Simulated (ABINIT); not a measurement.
Bethe–Salpeter calculation, with input and output: PbO (part 1 of 2)

System: PbO (4 atoms in the cell).
Method: Kohn-Sham DFT of a periodic cell, LDA, PseudoDojo NC SR LDA v0.4.1 standard, BSE, no spin polarisation (ABINIT 10.8.3).

The structure derives from an entry of the Crystallography Open Database.

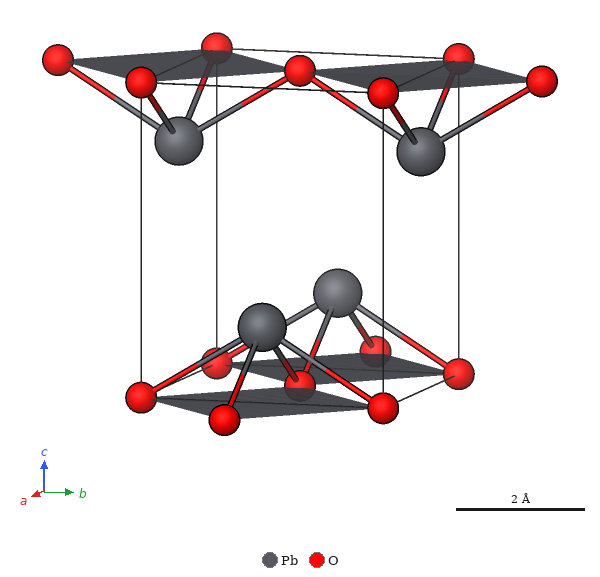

Fig. 1: The structure (polyhedral view of the cell of the calculation, seen slightly off an axis; polyhedra are completed across the faces of the cell). An atom can appear more than once, as a periodic image.

### The input
```
# Datasets
ndtset 3

# Pseudopotentials
pp_dirpath "./"
pseudos "Pb.upf, O.upf"

# Structure
acell 3*1.0 Angstrom
rprim
     3.9900000000     0.0000000000     0.0000000000
     0.0000000000     3.9900000000     0.0000000000
     0.0000000000     0.0000000000     5.0100000000
ntypat 2
znucl 82 8
natom 4
typat 1 1 2 2
xred
            1/2            0.0   0.7600000000
            0.0            1/2   0.2400000000
            1/2            1/2            0.0
            0.0            0.0            0.0

# Plane-wave basis
ecut 35.0

# k points
kptopt 1
ngkpt 4 4 4
nshiftk 1
shiftk 0.11 0.21 0.31
chksymbreak 0
istwfk *1

# Exchange and correlation
ixc 7

# Bands and occupations
occopt 1

# SCF cycle
nstep 80
diemac 6.0

# Output
iomode 3
prteig 0
prtebands 0

# Dataset 1: ground state
nband1 20
tolvrs1 1.0e-12
prtden1 1
prtwf1 0
ngkpt1 4 4 4
nshiftk1 1
shiftk1 0.0 0.0 0.0

# Dataset 2: empty bands at fixed density
iscf2 -2
getden2 1
nband2 30
nbdbuf2 4
tolwfr2 1.0e-12
nstep2 120
prtden2 0

# Dataset 3: Bethe-Salpeter equation, Tamm-Dancoff
optdriver3 99
getwfk3 2
getden3 1
bs_calctype3 1
mbpt_sciss3 0.5 eV
bs_exchange_term3 1
bs_coulomb_term3 21
mdf_epsinf3 6.64
bs_coupling3 0
bs_algorithm3 1
bs_loband3 18
nband3 24
ecutwfn3 25.0
ecuteps3 5.0
bs_freq_mesh3 0.0 11.0 0.05 eV
zcut3 0.2 eV
inclvkb3 2
```

Hardware: 1 thread of Arm Neoverse V2, 24 GiB of memory available, shared host.

Run as:
```bash
abinit run.abi > log 2>&1
```

### The program's output
```
.Version 10.8.3 of ABINIT
 DATASET    1 : space group P4/n m m (#129); Bravais tP (primitive tetrag.)
================================================================================
 Values of the parameters that define the memory need for DATASET  1.
     intxc =       0    ionmov =       0      iscf =       7    lmnmax =       6
     lnmax =       6     mgfft =      54  mpssoang =       3    mqgrid =    3001
     natom =       4  nloc_mem =       1    nspden =       1   nspinor =       1
    nsppol =       1      nsym =      16    n1xccc =    2501    ntypat =       2
    occopt =       1   xclevel =       1
       mpw =        5352          nfft =      109350          nkpt =          18
================================================================================
================================================================================

 DATASET    2 : space group P4/n m m (#129); Bravais tP (primitive tetrag.)
================================================================================
 Values of the parameters that define the memory need for DATASET  2.
     intxc =       0    ionmov =       0      iscf =      -2    lmnmax =       6
     lnmax =       6     mgfft =      54  mpssoang =       3    mqgrid =    3001
     natom =       4  nloc_mem =       1    nspden =       1   nspinor =       1
    nsppol =       1      nsym =      16    n1xccc =    2501    ntypat =       2
    occopt =       1   xclevel =       1
       mpw =        5347          nfft =      109350          nkpt =          64
================================================================================
================================================================================

 DATASET    3 : space group P4/n m m (#129); Bravais tP (primitive tetrag.)
================================================================================
 Values of the parameters that define the memory need for DATASET  3.
     intxc =       0    ionmov =       0      iscf =       7    lmnmax =       6
     lnmax =       6     mgfft =      45  mpssoang =       3    mqgrid =    3001
     natom =       4  nloc_mem =       1    nspden =       1   nspinor =       1
    nsppol =       1      nsym =      16    n1xccc =    2501    ntypat =       2
    occopt =       1   xclevel =       1
       mpw =        3232          nfft =       58320          nkpt =          64
================================================================================
================================================================================

--------------------------------------------------------------------------------
------------- Echo of variables that govern the present computation ------------
--------------------------------------------------------------------------------
 -outvars: echo values of preprocessed input variables --------
            acell      1.8897261259E+00  1.8897261259E+00  1.8897261259E+00 Bohr
              amu      2.07200000E+02  1.59994000E+01
     bs_algorithm1          2
     bs_algorithm2          2
     bs_algorithm3          1
  bs_coulomb_term1         11
  bs_coulomb_term2         11
  bs_coulomb_term3         21
     bs_freq_mesh1     0.00000000E+00  0.00000000E+00  3.67493222E-04 Hartree
     bs_freq_mesh2     0.00000000E+00  0.00000000E+00  3.67493222E-04 Hartree
     bs_freq_mesh3     0.00000000E+00  4.04242544E-01  1.83746611E-03 Hartree
        bs_loband1          0
        bs_loband2          0
        bs_loband3         18
      chksymbreak           0
           diemac      6.00000000E+00
             ecut1     3.50000000E+01 Hartree
             ecut2     3.50000000E+01 Hartree
             ecut3     2.50000000E+01 Hartree
          ecuteps1     0.00000000E+00 Hartree
          ecuteps2     0.00000000E+00 Hartree
          ecuteps3     5.00000000E+00 Hartree
          ecutwfn1     0.00000000E+00 Hartree
          ecutwfn2     0.00000000E+00 Hartree
          ecutwfn3     2.50000000E+01 Hartree
           getden1          0
           getden2          1
           getden3          1
           getwfk1          0
           getwfk2          0
           getwfk3          2
             iscf1          7
             iscf2         -2
             iscf3          7
              ixc           7
           jdtset        1    2    3
                       outvar_i_n : Printing only first  50 k-points.
         kptrlatt        4    0    0      0    4    0      0    0    4
          kptrlen      3.01600290E+01
       mbpt_sciss1     0.00000000E+00 Hartree
       mbpt_sciss2     0.00000000E+00 Hartree
       mbpt_sciss3     1.83746611E-02 Hartree
       mdf_epsinf1     0.00000000E+00
       mdf_epsinf2     0.00000000E+00
       mdf_epsinf3     6.64000000E+00
            natom           4
            nband1         20
            nband2         30
            nband3         24
           nbdbuf1          0
           nbdbuf2          4
           nbdbuf3          0
           ndtset           3
            ngfft1         45      45      54
            ngfft2         45      45      54
            ngfft3         36      36      45
             nkpt1         18
             nkpt2         64
             nkpt3         64
           npweps1          0
           npweps2          0
           npweps3        285
            nstep1         80
            nstep2        120
            nstep3         80
             nsym          16
           ntypat           2
        optdriver1          0
        optdriver2          0
        optdriver3         99
           prtden1          1
           prtden2          0
           prtden3          1
        prtebands           0
           prteig           0
            prtwf1          0
            prtwf2          1
            prtwf3          1
            rprim      3.9900000000E+00  0.0000000000E+00  0.0000000000E+00
                       0.0000000000E+00  3.9900000000E+00  0.0000000000E+00
                       0.0000000000E+00  0.0000000000E+00  5.0100000000E+00
           shiftk1     0.00000000E+00  0.00000000E+00  0.00000000E+00
           shiftk2     1.10000000E-01  2.10000000E-01  3.10000000E-01
           shiftk3     1.10000000E-01  2.10000000E-01  3.10000000E-01
          spgroup         129
           tolvrs1     1.00000000E-12
           tolvrs2     0.00000000E+00
           tolvrs3     0.00000000E+00
           tolwfr1     0.00000000E+00
           tolwfr2     1.00000000E-12
           tolwfr3     0.00000000E+00
            typat      1  1  2  2
                       outvars : Printing only first  50 k-points.
           xangst      1.9950000000E+00  0.0000000000E+00  3.8076000000E+00
                       0.0000000000E+00  1.9950000000E+00  1.2024000000E+00
                       1.9950000000E+00  1.9950000000E+00  0.0000000000E+00
                       0.0000000000E+00  0.0000000000E+00  0.0000000000E+00
            xcart      3.7700036212E+00  0.0000000000E+00  7.1953211970E+00
                       0.0000000000E+00  3.7700036212E+00  2.2722066938E+00
                       3.7700036212E+00  3.7700036212E+00  0.0000000000E+00
                       0.0000000000E+00  0.0000000000E+00  0.0000000000E+00
             xred      5.0000000000E-01  0.0000000000E+00  7.6000000000E-01
                       0.0000000000E+00  5.0000000000E-01  2.4000000000E-01
                       5.0000000000E-01  5.0000000000E-01  0.0000000000E+00
                       0.0000000000E+00  0.0000000000E+00  0.0000000000E+00
             zcut1     3.67493260E-03 Hartree
             zcut2     3.67493260E-03 Hartree
             zcut3     7.34986444E-03 Hartree
            znucl       82.00000    8.00000

================================================================================

 chkinp: Checking input parameters for consistency, jdtset=   1.

 chkinp: Checking input parameters for consistency, jdtset=   2.

 chkinp: Checking input parameters for consistency, jdtset=   3.

================================================================================
== DATASET  1 ==================================================================

--- !DatasetInfo
iteration_state: {dtset: 1, }
dimensions: {natom: 4, nkpt: 18, mband: 20, nsppol: 1, nspinor: 1, nspden: 1, mpw: 5352, }
cutoff_energies: {ecut:  35.0, pawecutdg:  -1.0, }
electrons: {nelect:   4.00000000E+01, charge:   0.00000000E+00, occopt:   1.00000000E+00, tsmear:   1.00000000E-02, }
meta: {optdriver: 0, ionmov: 0, optcell: 0, iscf: 7, paral_kgb: 0, }
...

 Exchange-correlation functional for the present dataset will be:
  LDA: Perdew-Wang 92 LSD fit to Ceperley-Alder data - ixc=7
  J.P.Perdew and Y.Wang, PRB 45, 13244 (1992)

 Real(R)+Recip(G) space primitive vectors, cartesian coordinates (Bohr,Bohr^-1):
 R(1)=  7.5400072  0.0000000  0.0000000  G(1)=  0.1326259  0.0000000  0.0000000
 R(2)=  0.0000000  7.5400072  0.0000000  G(2)=  0.0000000  0.1326259  0.0000000
 R(3)=  0.0000000  0.0000000  9.4675279  G(3)=  0.0000000  0.0000000  0.1056242
 Unit cell volume ucvol=  5.3824514E+02 bohr^3
 Angles (23,13,12)=  9.00000000E+01  9.00000000E+01  9.00000000E+01 degrees

 getcut: wavevector=  0.0000  0.0000  0.0000  ngfft=  45  45  54
         ecut(hartree)=     35.000   => boxcut(ratio)=   2.14170

--- Pseudopotential description ------------------------------------------------
- pspini: atom type   1  psp file is ./Pb.upf
  82.00000  14.00000  180309                  znucl, zion, pspdat
12 -1012 2 -1 1638                            pspcod,pspxc,lmax,lloc,mmax
     nproj     2     2     2

- pspini: atom type   2  psp file is ./O.upf
   8.00000   6.00000  201201                  znucl, zion, pspdat
12 -1012 2 -1 926                             pspcod,pspxc,lmax,lloc,mmax
     nproj     2     2     1

   4.03335606E+03                                ecore*ucvol(ha*bohr**3)
--------------------------------------------------------------------------------

================================================================================

--- !BeginCycle
iteration_state: {dtset: 1, }
solver: {iscf: 7, nstep: 80, nline: 4, wfoptalg: 0, }
tolerances: {tolvrs: 1.00E-12, }
...

     iter   Etot(hartree)      deltaE(h)  residm     vres2
 ETOT  1  -172.26569150210    -1.723E+02 2.492E-01 1.701E+02
 ETOT  2  -173.47051523494    -1.205E+00 6.402E-02 6.228E+02
 ETOT  3  -173.52188013962    -5.136E-02 3.246E-02 1.698E+02
 ETOT  4  -173.50640085997     1.548E-02 5.700E-04 2.191E+02
 ETOT  5  -173.52215553451    -1.575E-02 6.309E-04 8.062E+01
 ETOT  6  -173.53312309031    -1.097E-02 1.823E-04 6.466E+00
 ETOT  7  -173.53400548432    -8.824E-04 1.013E-05 4.994E-01
 ETOT  8  -173.53406219915    -5.671E-05 4.741E-06 2.295E-02
 ETOT  9  -173.53406577908    -3.580E-06 2.940E-07 2.242E-03
 ETOT 10  -173.53406607417    -2.951E-07 2.674E-07 1.267E-05
 ETOT 11  -173.53406608523    -1.106E-08 1.457E-08 2.496E-07
 ETOT 12  -173.53406608651    -1.281E-09 1.529E-08 6.874E-07
 ETOT 13  -173.53406608684    -3.242E-10 8.622E-10 1.063E-07
 ETOT 14  -173.53406608691    -7.009E-11 8.848E-10 1.162E-08
 ETOT 15  -173.53406608693    -1.950E-11 5.148E-11 1.215E-11
 ETOT 16  -173.53406608692     7.674E-13 5.319E-11 2.342E-10
 ETOT 17  -173.53406608692     3.979E-13 3.038E-12 7.047E-12
 ETOT 18  -173.53406608692    -1.990E-13 3.102E-12 3.818E-13

 At SCF step   18       vres2   =  3.82E-13 < tolvrs=  1.00E-12 =>converged.

 Cartesian components of stress tensor (hartree/bohr^3)
  sigma(1 1)=  1.32817409E-04  sigma(3 2)=  0.00000000E+00
  sigma(2 2)=  1.32817409E-04  sigma(3 1)=  0.00000000E+00
  sigma(3 3)=  1.34615875E-04  sigma(2 1)=  0.00000000E+00

--- !ResultsGS
iteration_state: {dtset: 1, }
comment   : Summary of ground state results
lattice_vectors:
- [  7.5400072,   0.0000000,   0.0000000, ]
- [  0.0000000,   7.5400072,   0.0000000, ]
- [  0.0000000,   0.0000000,   9.4675279, ]
lattice_lengths: [   7.54001,    7.54001,    9.46753, ]
lattice_angles: [ 90.000,  90.000,  90.000, ] # degrees, (23, 13, 12)
lattice_volume:   5.3824514E+02
convergence: {deltae: -1.990E-13, res2:  3.818E-13, residm:  3.102E-12, diffor: null, }
etotal    :  -1.73534066E+02
entropy   :   0.00000000E+00
fermie    :   1.20100823E-01
cartesian_stress_tensor: # hartree/bohr^3
- [  1.32817409E-04,   0.00000000E+00,   0.00000000E+00, ]
- [  0.00000000E+00,   1.32817409E-04,   0.00000000E+00, ]
- [  0.00000000E+00,   0.00000000E+00,   1.34615875E-04, ]
pressure_GPa:  -3.9253E+00
xred      :
- [  5.0000E-01,   0.0000E+00,   7.6000E-01, Pb]
- [  0.0000E+00,   5.0000E-01,   2.4000E-01, Pb]
- [  5.0000E-01,   5.0000E-01,   0.0000E+00,  O]
- [  0.0000E+00,   0.0000E+00,   0.0000E+00,  O]
cartesian_forces: # hartree/bohr
- [ -0.00000000E+00,   3.84163906E-32,   1.07961977E-02, ]
- [ -0.00000000E+00,   3.84163906E-32,  -1.07961977E-02, ]
- [ -0.00000000E+00,  -1.15249172E-31,   4.33680869E-19, ]
- [ -0.00000000E+00,   3.84163906E-32,   4.33680869E-19, ]
force_length_stats: {min:   4.33680869E-19, max:   1.07961977E-02, mean:   5.39809885E-03, }
...

 Integrated electronic density in atomic spheres:
 ------------------------------------------------
 Atom  Sphere_radius  Integrated_density
    1        2.00000         10.04094913
    2        2.00000         10.04094913
    3        2.00000          6.08965473
    4        2.00000          6.07743962
================================================================================

 ----iterations are completed or convergence reached----

 Mean square residual over all n,k,spin=   98.466E-16; max=  31.018E-13
 reduced coordinates (array xred) for    4 atoms
       0.500000000000      0.000000000000      0.760000000000
       0.000000000000      0.500000000000      0.240000000000
       0.500000000000      0.500000000000      0.000000000000
       0.000000000000      0.000000000000      0.000000000000
 rms dE/dt=  4.1728E-02; max dE/dt=  1.0221E-01; dE/dt below (all hartree)
    1       0.000000000000      0.000000000000     -0.102213302767
    2       0.000000000000      0.000000000000      0.102213302767
    3       0.000000000000      0.000000000000      0.000000000000
    4       0.000000000000      0.000000000000      0.000000000000

 cartesian coordinates (angstrom) at end:
    1      1.99500000000000     0.00000000000000     3.80760000000000
    2      0.00000000000000     1.99500000000000     1.20240000000000
    3      1.99500000000000     1.99500000000000     0.00000000000000
    4      0.00000000000000     0.00000000000000     0.00000000000000
```
